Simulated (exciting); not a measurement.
System: rocksalt FeO, space group Fm-3m (No. 225), 2 atoms in the primitive cell, volume scaled by a factor 0.8.

```xyz
2
Lattice="0.0000 2.0009 2.0009 2.0009 0.0000 2.0009 2.0009 2.0009 0.0000" Properties=species:S:1:pos:R:3 pbc="T T T"
Fe    0.0000    0.0000    0.0000
O     2.0009    2.0009    2.0009
```

exciting sodium; LDA, all-electron LAPW+lo, shipped species files, valence relativity iora*, collinear spin, ferromagnetic start, no spin-orbit coupling, 9×9×9 k mesh in the self-consistent step, Fermi-Dirac smearing of 0.027 eV.

What does the calculation give for the electronic structure?

It is a metal. The density of states is about 2.3 per eV and cell at the Fermi level (mean within 0.1 eV) and changes fast nearby: within 0.3 eV it runs from 1.5 to 3.1 per eV and cell. By projected weight, the states within 0.3 eV of the Fermi level are Fe d (88 %). The two spin channels differ: the cell has a net moment of 3.1 μB, with spin up in the majority.

The density of states comes from the program's own step for it, whose mesh and broadening can differ from those of the self-consistent step. The run ends ferromagnetic, with 3.10 μB a cell. A cell with one magnetic atom can't hold antiferromagnetic order, which such compounds often take. Semilocal functionals often make such compounds metallic where correlation or magnetic order opens a gap, which also shifts bond lengths. The k mesh is thin for a metal, so its Fermi level is uncertain by some hundredths of an eV. The k mesh is thin for a density of states, so fine features aren't converged.

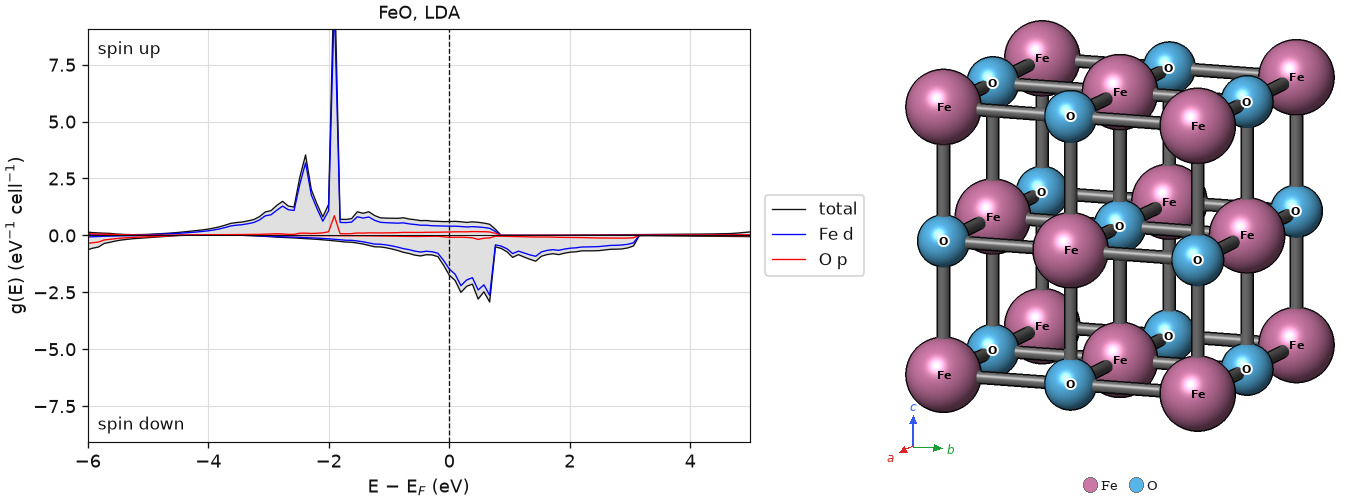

Density of states, beside the structure. Energies are counted from the Fermi level. The partial curves are projected inside the muffin-tin spheres; the rest of the total lies in parts that aren't drawn and between the spheres. Spin-down states are drawn negative.

The exciting run behind this (2 atoms in its input) needed 96 s on one thread of AMD EPYC 7R13 (Zen 3). Command: `OMP_NUM_THREADS=1 exciting_smp`. The host was shared with other jobs, which can slow a run.
